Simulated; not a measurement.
# As: what the fields show

The calculation's input:

```
crystal:
  lattice:
    - [2.7036817444, 0.0, 0.0]
    - [0.0, 2.7036817444, 0.0]
    - [0.0, 0.0, 2.7036817444]
  atoms:
    - { symbol: As, position: [0.5, 0.5, 0.5] }
hamiltonian:
  xc: pbesol
  pseudopotentials: { kind: paw }
kpoints:
  mp_grid: { grid: [10, 10, 10] }
scf:
  occupations: { method: fermi_dirac, width: 0.05 }
output:
  forces: true
  stress: true
  eigenvalues: true
  write_density: true
  write_potential: true
  elf: true
  volumetric_format: npy
relax:
  f_tol: 0.01
  max_steps: 40
  cell: { stress_tol: 0.05, p_target: 2.0 }
```

Launched as:

```sh
dft run input.yaml --threads 2 --pin off --max-ram 5632MiB --backend cpu --events-out ev --progress --plain --runs-dir out
```

Below, planes, directions and counts refer to the conventional cell (a = 2.67 Å, b = 2.67 Å, c = 2.67 Å, α = 90.00°, β = 90.00°, γ = 90.00°).

The fields are those of the run's last geometry, not of the input's.

Space group Pm-3m; a cell that goes back to a database of computed crystals (as listed there, or changed since), not necessarily the ambient phase.

Level of theory: Kohn-Sham DFT of a periodic cell, PBEsol, built-in PAW.

In a PAW calculation such maps are meaningful between the atoms, not at the nuclei.

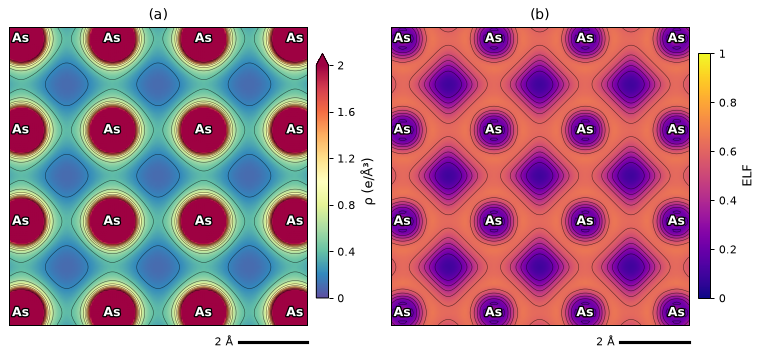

Figure 1. (a) valence pseudo-density; (b) electron localisation function on the (001) plane of the conventional cell.

Q: What does the map show?

A:
- Atoms in the plane: As.
- As–As (2.67 Å): ρ is about 0.38 e/Å³ halfway; the ELF peaks at about 0.65 between the atoms.
- Between the atoms the lowest density in this plane is 0.1 e/Å³.

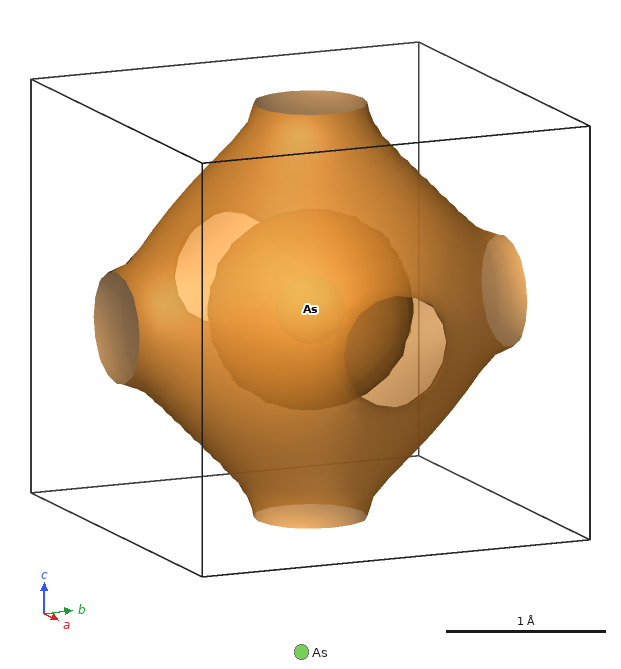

Figure 2. Isosurface of the electron localisation function at 0.55 (orange), seen slightly off an axis. Only the valence region is drawn (cores and ρ < 0.01 e/Å³ removed).

Q: Describe the localisation domains.

A: The surface consists of one network that runs through the whole crystal, counted in one cell of 1 atoms. Any copies at cell faces, edges or corners count once. There are no localised bonds or lone pairs at this value.

Q: Does the calculation make it a metal, or give it a gap?

A: It is gapless in this calculation (a metal or semimetal).

Timing: a run of the PBEsol cell relaxation behind this needed 2.9 s of wall time on 2 threads of Arm Neoverse V1, with a peak memory of 0.28 GiB. The host was shared, so the time is rough. The program was a development build.
